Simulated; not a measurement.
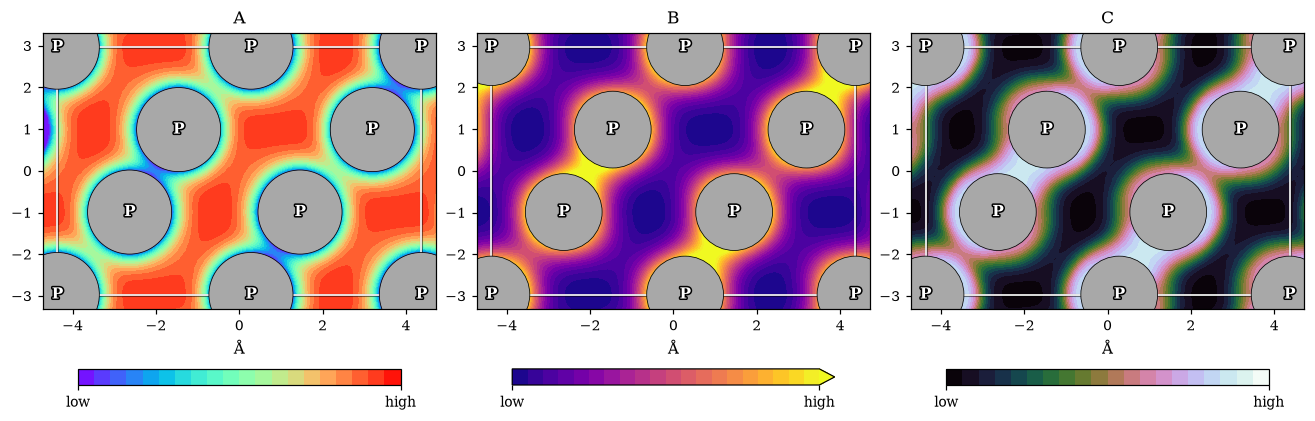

P: 3 fields on the (110) plane of the conventional cell, with unlabelled colour scales. Grey discs cover the atomic cores.

Space group R-3m; a cell that goes back to a database of computed crystals (as listed there, or changed since), not necessarily the ambient phase.

All numbers below come from DFT PBE+D3(BJ), scalar-relativistic, plane waves, PAW.

Match the panels to the quantities (electron localisation function, electrostatic potential energy of an electron and valence pseudo-density).

Panel A: electrostatic potential energy of an electron (low next to the atoms, rising into the space between them). Panel B: valence pseudo-density. Panel C: electron localisation function. From the grid: P–P (2.30 Å): ρ is about 0.67 e/Å³ halfway; the ELF peaks at about 0.90 between the atoms.

Time and hardware: the PBE+D3(BJ) cell relaxation behind this (2 atoms in its input) took 57 s (wall time) on one thread of Arm Neoverse V1, with a peak memory of 0.4 GiB. The host was shared with other jobs. The program was a development build.
